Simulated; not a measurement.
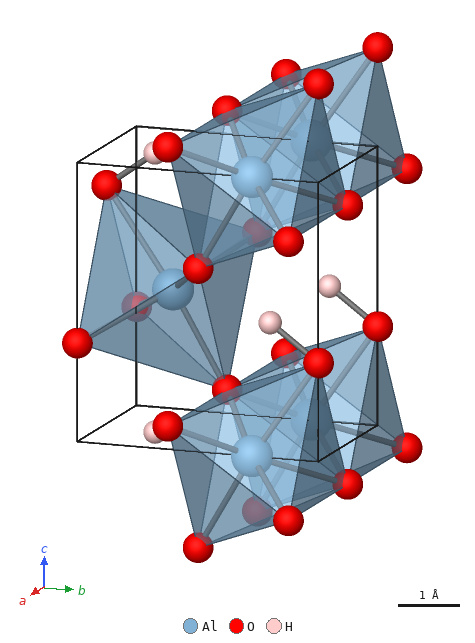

View slightly off an axis, drawn as a polyhedral model. One conventional unit cell is framed, with atoms on its boundary repeated. A few atoms beyond the faces are included. Cell: a = 2.83 Å, b = 4.22 Å, c = 4.70 Å, α = 90.00°, β = 90.00°, γ = 90.00°.

Note that this is a structure as deposited in the Crystallography Open Database, scaled to 99.4 % of the listed volume, and that it hasn't been relaxed. An electronic-structure calculation with the program was run on it.

What can be read from this drawing?

Its composition is AlHO₂. The symmetry is that of Pmn2_1 (No. 31), on a primitive orthorhombic lattice. It has 8 atoms to the cell (2 Al, 2 H, 4 O). The polyhedra are AlO6 octahedra; they share corners and edges. Al bonds to six O in a distorted octahedral arrangement at about 1.9 to 2.0 Å. The coordination shell of H holds one O at about 1.0 Å. O takes two kinds of site: 2a with three Al at about 1.9 Å; 2a with three Al and one H (about 2.0 Å to Al, 1.0 Å to H). The bonds build a three-dimensional framework.

Computational set-up: DFT, PAW plane waves, r2SCAN, 500 eV cutoff, k-points about 0.25 Å⁻¹ apart, Fermi-Dirac smearing of 0.1 eV, no spin polarisation.

What does the calculation say: metal or gapped?

An insulator at this level, with a gap of 6.96 eV on the k-mesh.

How charged are the atoms, by the Bader scheme?

Al +2.59 e; H +0.63 e; O -1.66 to -1.56 e.

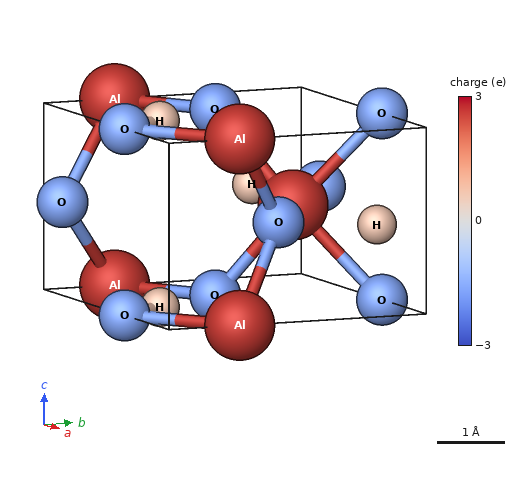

The atoms coloured by those charges. The run's cell of 8 atoms is drawn, so axes and origin can differ from the first picture.

Is this an equilibrium geometry for the method given?

No. The largest force is 0.57 eV/Å, on O. The pressure is -0.1 GPa, close to zero. The stress isn't hydrostatic: its largest component is 1.7 GPa in size.

The run behind this (8 atoms in its input) took 2.1 min of wall time on one thread (processor not recorded). The program was a development build.
